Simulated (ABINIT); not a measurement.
## Run report: CO$_{2}$, single-point calculation

CO$_{2}$ (I-42d, 6 atoms in the cell), computed with Kohn-Sham DFT of a periodic cell, LDA, JTH PAW LDA v2.0, no spin polarisation (ABINIT 10.8.3).

The structure derives from a Materials Project entry.

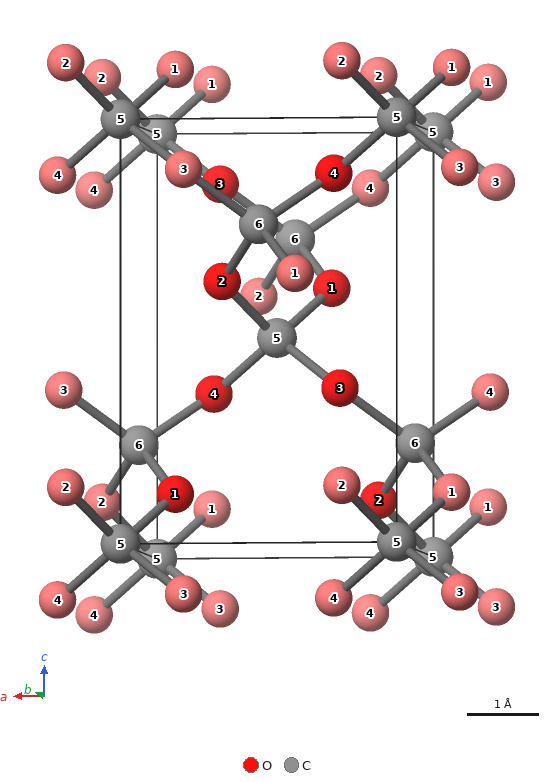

**Figure 1.** The structure (ball-and-stick view of the cell 2 times as large as that of the calculation, set on its symmetry axes, seen at an oblique angle; neighbours outside the cell are drawn fainter; atoms are numbered from 1 in the order of the input).

**Input**
```
# Pseudopotentials
pp_dirpath "./"
pseudos "O.LDA_PW-JTH.xml, C.LDA_PW-JTH.xml"

# Structure
acell 3*1.0
rprim
    -3.7316932009     3.7316932009     5.6957441437
     3.7316932009    -3.7316932009     5.6957441437
     3.7316932009     3.7316932009    -5.6957441437
ntypat 2
znucl 8 6
natom 6
typat 1 1 1 1 2 2
xred
     0.8750000000     0.9597980000     0.5847980000
     0.3750000000     0.2902020000     0.4152020000
     0.0402020000     0.6250000000     0.9152020000
     0.7097980000     0.1250000000     0.0847980000
     0.0000000000     0.0000000000     0.0000000000
     0.7500000000     0.2500000000     0.5000000000

# Plane-wave basis
ecut 23.0
pawecutdg 45.0
pawovlp 30

# k points
kptopt 1
ngkpt 7 7 7
nshiftk 1
shiftk 0.0 0.0 0.0

# Exchange and correlation
ixc 7

# Bands and occupations
nband 20
occopt 3
tsmear 0.05 eV

# SCF cycle
nstep 100
tolvrs 1.0e-9

# Output
iomode 3
prtwf 0
prtden 0
prteig 0
prtebands 0
```

Run on 1 thread of Arm Neoverse V2, 24 GiB of memory available, shared host.

Run as:
```bash
abinit run.abi > log 2>&1
```

**What the program printed**
```
.Version 10.8.3 of ABINIT
 Symmetries : space group I-4 2 d (#122); Bravais tI (body-center tetrag.)
================================================================================
 Values of the parameters that define the memory need of the present run
     intxc =       0    ionmov =       0      iscf =      17    lmnmax =       8
     lnmax =       4     mgfft =      36  mpssoang =       2    mqgrid =    3001
     natom =       6  nloc_mem =       2    nspden =       1   nspinor =       1
    nsppol =       1      nsym =       8    n1xccc =       1    ntypat =       2
    occopt =       3   xclevel =       1
       mpw =        1684          nfft =       46656          nkpt =          40
 PAW method is used; the additional fine FFT grid is defined by:
   mgfftf=        48    nfftf =    110592
================================================================================
================================================================================

--------------------------------------------------------------------------------
------------- Echo of variables that govern the present computation ------------
--------------------------------------------------------------------------------
 -outvars: echo values of preprocessed input variables --------
            acell      1.0000000000E+00  1.0000000000E+00  1.0000000000E+00 Bohr
              amu      1.59994000E+01  1.20110000E+01
             ecut      2.30000000E+01 Hartree
              ixc           7
         kptrlatt        7    0    0      0    7    0      0    0    7
          kptrlen      5.22437048E+01
            natom           6
            nband          20
            ngfft          36      36      36
          ngfftdg          48      48      48
             nkpt          40
            nstep         100
             nsym           8
           ntypat           2
           occopt           3
        pawecutdg      4.50000000E+01 Hartree
          pawovlp      3.0000000000E+01
           prtden           0
        prtebands           0
           prteig           0
            prtwf           0
            rprim     -3.7316932009E+00  3.7316932009E+00  5.6957441437E+00
                       3.7316932009E+00 -3.7316932009E+00  5.6957441437E+00
                       3.7316932009E+00  3.7316932009E+00 -5.6957441437E+00
          spgroup         122
           tolvrs      1.00000000E-09
           tsmear      1.83746611E-03 Hartree
            typat      1  1  1  1  2  2
           useylm           1
           xangst      1.3222692994E+00  9.8736349933E-01  3.7675724974E+00
                       6.5245769926E-01  9.8736349933E-01  7.5351449948E-01
                       2.9620904980E+00  6.5245769926E-01 -7.5351449948E-01
                      -9.8736349933E-01  1.3222692994E+00  2.2605434985E+00
                       0.0000000000E+00  0.0000000000E+00  0.0000000000E+00
                       0.0000000000E+00  1.9747269987E+00  1.5070289990E+00
            xcart      2.4987268405E+00  1.8658466005E+00  7.1196801796E+00
                       1.2329663604E+00  1.8658466005E+00  1.4239360359E+00
                       5.5975398013E+00  1.2329663604E+00 -1.4239360359E+00
                      -1.8658466004E+00  2.4987268405E+00  4.2718081078E+00
                       0.0000000000E+00  0.0000000000E+00  0.0000000000E+00
                       0.0000000000E+00  3.7316932009E+00  2.8478720718E+00
             xred      8.7500000000E-01  9.5979800000E-01  5.8479800000E-01
                       3.7500000000E-01  2.9020200000E-01  4.1520200000E-01
                       4.0202000000E-02  6.2500000000E-01  9.1520200000E-01
                       7.0979800000E-01  1.2500000000E-01  8.4798000000E-02
                       0.0000000000E+00  0.0000000000E+00  0.0000000000E+00
                       7.5000000000E-01  2.5000000000E-01  5.0000000000E-01
            znucl        8.00000    6.00000

================================================================================

 chkinp: Checking input parameters for consistency.

================================================================================
== DATASET  1 ==================================================================

--- !DatasetInfo
iteration_state: {dtset: 1, }
dimensions: {natom: 6, nkpt: 40, mband: 20, nsppol: 1, nspinor: 1, nspden: 1, mpw: 1684, }
cutoff_energies: {ecut:  23.0, pawecutdg:  45.0, }
electrons: {nelect:   3.20000000E+01, charge:   0.00000000E+00, occopt:   3.00000000E+00, tsmear:   1.83746611E-03, }
meta: {optdriver: 0, ionmov: 0, optcell: 0, iscf: 17, paral_kgb: 0, }
...

 Exchange-correlation functional for the present dataset will be:
  LDA: Perdew-Wang 92 LSD fit to Ceperley-Alder data - ixc=7
  J.P.Perdew and Y.Wang, PRB 45, 13244 (1992)

 Real(R)+Recip(G) space primitive vectors, cartesian coordinates (Bohr,Bohr^-1):
 R(1)= -3.7316932  3.7316932  5.6957441  G(1)=  0.0000000  0.1339874  0.0877848
 R(2)=  3.7316932 -3.7316932  5.6957441  G(2)=  0.1339874  0.0000000  0.0877848
 R(3)=  3.7316932  3.7316932 -5.6957441  G(3)=  0.1339874  0.1339874  0.0000000
 Unit cell volume ucvol=  3.1726512E+02 bohr^3
 Angles (23,13,12)=  1.22552215E+02  1.22552215E+02  8.56335050E+01 degrees

 Coarse grid specifications (used for wave-functions):

 getcut: wavevector=  0.0000  0.0000  0.0000  ngfft=  36  36  36
         ecut(hartree)=     23.000   => boxcut(ratio)=   2.14886

 Fine grid specifications (used for densities):

 getcut: wavevector=  0.0000  0.0000  0.0000  ngfft=  48  48  48
         ecut(hartree)=     45.000   => boxcut(ratio)=   2.04715

--- Pseudopotential description ------------------------------------------------
- pspini: atom type   1  psp file is ./O.LDA_PW-JTH.xml
 Pseudopotential format is: paw10
 basis_size (lnmax)=  4 (lmn_size=  8), orbitals=   0   0   1   1
 Spheres core radius: rc_sph= 1.41465230
 Shapefunction is SIN type: shapef(r)=[sin(pi*r/rshp)/(pi*r/rshp)]**2
 Radius for shape functions =  1.20231231
 Compensation charge density is not taken into account in XC energy/potential

- pspini: atom type   2  psp file is ./C.LDA_PW-JTH.xml
 Pseudopotential format is: paw10
 basis_size (lnmax)=  4 (lmn_size=  8), orbitals=   0   0   1   1
 Spheres core radius: rc_sph= 1.50736703
 Shapefunction is SIN type: shapef(r)=[sin(pi*r/rshp)/(pi*r/rshp)]**2
 Radius for shape functions =  1.30052589
 Compensation charge density is not taken into account in XC energy/potential

   8.63431376E+02                                ecore*ucvol(ha*bohr**3)
--------------------------------------------------------------------------------

================================================================================

--- !BeginCycle
iteration_state: {dtset: 1, }
solver: {iscf: 17, nstep: 100, nline: 4, wfoptalg: 10, }
tolerances: {tolvrs: 1.00E-09, }
...

     iter   Etot(hartree)      deltaE(h)  residm     nres2
 ETOT  1  -76.068071590377    -7.607E+01 1.171E-01 6.811E+01
 ETOT  2  -76.047059800676     2.101E-02 1.415E-02 1.981E+01
 ETOT  3  -76.026664964056     2.039E-02 7.549E-03 8.210E-01
 ETOT  4  -76.026307151662     3.578E-04 1.400E-03 1.133E-02
 ETOT  5  -76.026320882838    -1.373E-05 1.468E-03 1.731E-03
 ETOT  6  -76.026321384178    -5.013E-07 2.889E-03 1.203E-04
 ETOT  7  -76.026321401741    -1.756E-08 2.102E-03 6.898E-06
 ETOT  8  -76.026321407563    -5.822E-09 1.639E-03 3.980E-07
 ETOT  9  -76.026321408681    -1.118E-09 6.082E-04 1.119E-08
 ETOT 10  -76.026321408716    -3.476E-11 3.415E-04 1.295E-09
 ETOT 11  -76.026321408717    -1.478E-12 1.083E-04 1.401E-10

 At SCF step   11       nres2   =  1.40E-10 < tolvrs=  1.00E-09 =>converged.

 Cartesian components of stress tensor (hartree/bohr^3)
  sigma(1 1)=  4.87994152E-04  sigma(3 2)=  0.00000000E+00
  sigma(2 2)=  4.87994152E-04  sigma(3 1)=  0.00000000E+00
  sigma(3 3)=  5.09584394E-04  sigma(2 1)=  0.00000000E+00

--- !ResultsGS
iteration_state: {dtset: 1, }
comment   : Summary of ground state results
lattice_vectors:
- [ -3.7316932,   3.7316932,   5.6957441, ]
- [  3.7316932,  -3.7316932,   5.6957441, ]
- [  3.7316932,   3.7316932,  -5.6957441, ]
lattice_lengths: [   7.76483,    7.76483,    7.76483, ]
lattice_angles: [122.552, 122.552,  85.634, ] # degrees, (23, 13, 12)
lattice_volume:   3.1726512E+02
convergence: {deltae: -1.478E-12, res2:  1.401E-10, residm:  1.083E-04, diffor: null, }
etotal    :  -7.60263214E+01
entropy   :   0.00000000E+00
fermie    :   1.34314596E-01
cartesian_stress_tensor: # hartree/bohr^3
- [  4.87994152E-04,   0.00000000E+00,   0.00000000E+00, ]
- [  0.00000000E+00,   4.87994152E-04,   0.00000000E+00, ]
- [  0.00000000E+00,   0.00000000E+00,   5.09584394E-04, ]
pressure_GPa:  -1.4569E+01
xred      :
- [  8.7500E-01,   9.5980E-01,   5.8480E-01,  O]
- [  3.7500E-01,   2.9020E-01,   4.1520E-01,  O]
- [  4.0202E-02,   6.2500E-01,   9.1520E-01,  O]
- [  7.0980E-01,   1.2500E-01,   8.4798E-02,  O]
- [  0.0000E+00,   0.0000E+00,   0.0000E+00,  C]
- [  7.5000E-01,   2.5000E-01,   5.0000E-01,  C]
cartesian_forces: # hartree/bohr
- [  1.14111030E-02,   1.12560287E-18,  -1.32289624E-19, ]
- [ -1.14111030E-02,  -7.74119429E-19,   4.21410210E-19, ]
- [  3.08794560E-20,  -1.14111030E-02,   6.03445860E-20, ]
- [ -6.09120605E-19,   1.14111030E-02,  -2.04904870E-19, ]
- [ -2.89120686E-19,  -2.89120607E-19,  -7.22801600E-20, ]
- [ -2.89120492E-19,  -2.89120552E-19,  -7.22801418E-20, ]
force_length_stats: {min:   4.15217739E-19, max:   1.14111030E-02, mean:   7.60740197E-03, }
...

 Integrated electronic density in atomic spheres:
 ------------------------------------------------
 Atom  Sphere_radius  Integrated_density
    1        1.41465          4.66449422
    2        1.41465          4.66449422
    3        1.41465          4.66449422
    4        1.41465          4.66449422
    5        1.50737          2.59798703
    6        1.50737          2.59798703

================================================================================

 ----iterations are completed or convergence reached----

 Mean square residual over all n,k,spin=   15.450E-08; max=  10.830E-05
 reduced coordinates (array xred) for    6 atoms
       0.875000000000      0.959798000000      0.584798000000
       0.375000000000      0.290202000000      0.415202000000
       0.040202000000      0.625000000000      0.915202000000
       0.709798000000      0.125000000000      0.084798000000
       0.000000000000      0.000000000000      0.000000000000
       0.750000000000      0.250000000000      0.500000000000
 rms dE/dt=  3.4769E-02; max dE/dt=  4.2583E-02; dE/dt below (all hartree)
    1       0.042582735333     -0.042582735333     -0.042582735333
    2      -0.042582735333      0.042582735333      0.042582735333
    3       0.042582735333     -0.042582735333      0.042582735333
    4      -0.042582735333      0.042582735333     -0.042582735333
    5      -0.000000000000      0.000000000000      0.000000000000
    6       0.000000000000     -0.000000000000     -0.000000000000

 cartesian coordinates (angstrom) at end:
    1      1.32226929939358     0.98736349932914     3.76757249741936
    2      0.65245769926469     0.98736349932914     0.75351449948387
    3      2.96209049798741     0.65245769926469    -0.75351449948387
    4     -0.98736349932914     1.32226929939358     2.26054349845162
    5      0.00000000000000     0.00000000000000     0.00000000000000
    6      0.00000000000000     1.97472699865827     1.50702899896775

 cartesian forces (hartree/bohr) at end:
    1      0.01141110296067     0.00000000000000    -0.00000000000000
    2     -0.01141110296067    -0.00000000000000     0.00000000000000
    3      0.00000000000000    -0.01141110296067     0.00000000000000
    4     -0.00000000000000     0.01141110296067    -0.00000000000000
    5     -0.00000000000000    -0.00000000000000    -0.00000000000000
    6     -0.00000000000000    -0.00000000000000    -0.00000000000000
 frms,max,avg= 5.3792455E-03 1.1411103E-02   0.000E+00  0.000E+00  0.000E+00 h/b

 cartesian forces (eV/Angstrom) at end:
    1      0.58678250682055     0.00000000000000    -0.00000000000000
    2     -0.58678250682055    -0.00000000000000     0.00000000000000
    3      0.00000000000000    -0.58678250682055     0.00000000000000
    4     -0.00000000000000     0.58678250682055    -0.00000000000000
    5     -0.00000000000000    -0.00000000000000    -0.00000000000000
    6     -0.00000000000000    -0.00000000000000    -0.00000000000000
 frms,max,avg= 2.7661193E-01 5.8678251E-01   0.000E+00  0.000E+00  0.000E+00 e/A
 length scales=  1.000000000000  1.000000000000  1.000000000000 bohr
              =  0.529177210544  0.529177210544  0.529177210544 angstroms
 Fermi (or HOMO) energy (hartree) =   0.13431   Average Vxc (hartree)=  -0.42741
 Eigenvalues (hartree) for nkpt=  40  k points:
 kpt#   1, nband= 20, wtk=  0.00292, kpt=  0.0000  0.0000  0.0000 (reduced coord)
  -0.78666   -0.59840   -0.59840   -0.57574   -0.44545   -0.26891   -0.26891   -0.22352
  -0.07638   -0.04464   -0.00521    0.04303    0.04303    0.05375    0.05375    0.06857
   0.35862    0.41768    0.41768    0.41853
      occupation numbers for kpt#   1
   2.00000    2.00000    2.00000    2.00000    2.00000    2.00000    2.00000    2.00000
   2.00000    2.00000    2.00000    2.00000    2.00000    2.00000    2.00000    2.00000
   0.00000    0.00000    0.00000    0.00000
 prteigrs : prtvol=0 or 1, do not print more k-points.

--- !EnergyTerms
iteration_state     : {dtset: 1, }
comment             : Components of total free energy in Hartree
kinetic             :  3.69742071119179E+01
hartree             :  2.14377379454872E+01
xc                  : -1.57326173103043E+01
Ewald energy        : -5.48487178957434E+01
psp_core            :  2.72148221407393E+00
local_psp           : -7.23814210321652E+01
PAW spherical_terms :  5.80300622906812E+00
internal            : -7.60263227376657E+01
'-kT*entropy'       : -1.55465668173860E-14
total_energy        : -7.60263227376658E+01
total_energy_eV     : -2.06878163287623E+03
...

--- !EnergyTermsDC
iteration_state     : {dtset: 1, }
comment             : '"Double-counting" decomposition of free energy'
band_energy         : -7.28912145700169E+00
Ewald energy        : -5.48487178957434E+01
psp_core            :  2.72148221407393E+00
xc_dc               : -1.76591438939033E+01
PAW spherical_terms :  1.04917962385747E+00
internal            : -7.60263214087170E+01
'-kT*entropy'       : -1.55465668173860E-14
total_energy_dc     : -7.60263214087171E+01
total_energy_dc_eV  : -2.06878159671369E+03
...

--- !EnergyTermsWithPAWCore
iteration_state     : {dtset: 1, }
comment             : 'Components of total free energy, including PAW core contributions'
Total energy        : -3.74798055751622E+02
Total energy DC     : -3.74798054422673E+02
Total energy (eV)   : -1.01987746593001E+04
Total energy DC (eV): -1.01987746231376E+04
...

 Cartesian components of stress tensor (hartree/bohr^3)
  sigma(1 1)=  4.87994152E-04  sigma(3 2)=  0.00000000E+00
  sigma(2 2)=  4.87994152E-04  sigma(3 1)=  0.00000000E+00
  sigma(3 3)=  5.09584394E-04  sigma(2 1)=  0.00000000E+00

-Cartesian components of stress tensor (GPa)         [Pressure= -1.4569E+01 GPa]
- sigma(1 1)=  1.43572836E+01  sigma(3 2)=  0.00000000E+00
- sigma(2 2)=  1.43572836E+01  sigma(3 1)=  0.00000000E+00
- sigma(3 3)=  1.49924905E+01  sigma(2 1)=  0.00000000E+00

== END DATASET(S) ==============================================================
================================================================================

 -outvars: echo values of variables after computation  --------
            acell      1.0000000000E+00  1.0000000000E+00  1.0000000000E+00 Bohr
           etotal     -7.6026321409E+01
            fcart      1.1411102961E-02  1.1256028659E-18 -1.3228962443E-19
                      -1.1411102961E-02 -7.7411942901E-19  4.2141020981E-19
                       3.0879456031E-20 -1.1411102961E-02  6.0344586040E-20
                      -6.0912060545E-19  1.1411102961E-02 -2.0490486965E-19
                      -2.8912068554E-19 -2.8912060704E-19 -7.2280159960E-20
                      -2.8912049159E-19 -2.8912055162E-19 -7.2280141807E-20
            rprim     -3.7316932009E+00  3.7316932009E+00  5.6957441437E+00
                       3.7316932009E+00 -3.7316932009E+00  5.6957441437E+00
                       3.7316932009E+00  3.7316932009E+00 -5.6957441437E+00
           strten      4.8799415193E-04  4.8799415193E-04  5.0958439427E-04
                       0.0000000000E+00  0.0000000000E+00  0.0000000000E+00
           xangst      1.3222692994E+00  9.8736349933E-01  3.7675724974E+00
                       6.5245769926E-01  9.8736349933E-01  7.5351449948E-01
                       2.9620904980E+00  6.5245769926E-01 -7.5351449948E-01
                      -9.8736349933E-01  1.3222692994E+00  2.2605434985E+00
                       0.0000000000E+00  0.0000000000E+00  0.0000000000E+00
                       0.0000000000E+00  1.9747269987E+00  1.5070289990E+00
             xred      8.7500000000E-01  9.5979800000E-01  5.8479800000E-01
                       3.7500000000E-01  2.9020200000E-01  4.1520200000E-01
                       4.0202000000E-02  6.2500000000E-01  9.1520200000E-01
                       7.0979800000E-01  1.2500000000E-01  8.4798000000E-02
                       0.0000000000E+00  0.0000000000E+00  0.0000000000E+00
                       7.5000000000E-01  2.5000000000E-01  5.0000000000E-01
 Calculation completed.
```

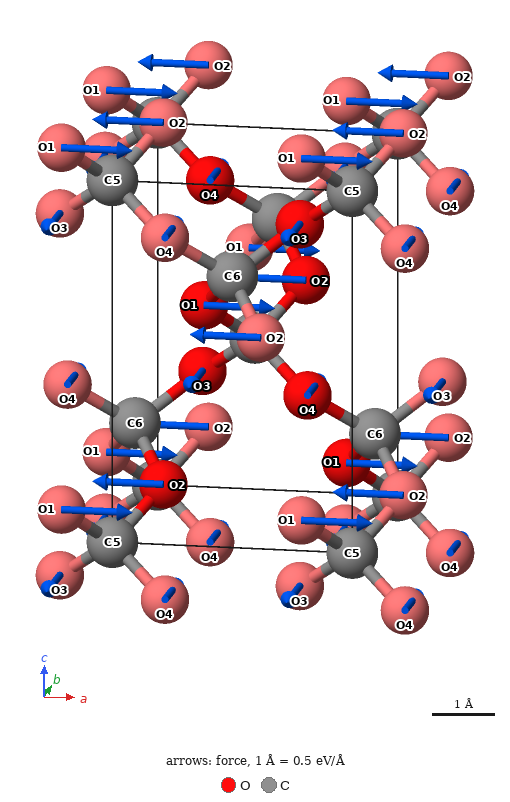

**Figure 2.** Forces on the atoms as blue arrows (ball-and-stick view of the cell 2 times as large as that of the calculation, set on its symmetry axes, seen slightly off an axis; neighbours outside the cell are drawn fainter; atoms are numbered from 1 in the order of the input). The largest act on all 4 O atoms (0.59 eV/Å). The geometry is not a stationary point of this energy.

**Results in brief**

| quantity | value |
| --- | --- |
| outcome | converged |
| space group (tolerance 0.01 Å) | I-42d (122) |
| electrons treated | 32 |
| free energy | −2068.7816 eV |
| Fermi energy | 3.655 eV |
| gap on the k-point mesh | 7.41 eV |
| pressure | −14.57 GPa |
| largest force (length of the vector) | 0.587 eV/Å |
| wall time | 44 s |
| peak memory | 0.11 GiB |

**Notes**

The cell is under a tension of 14.6 GPa at this level, so it is not at its volume of zero pressure.
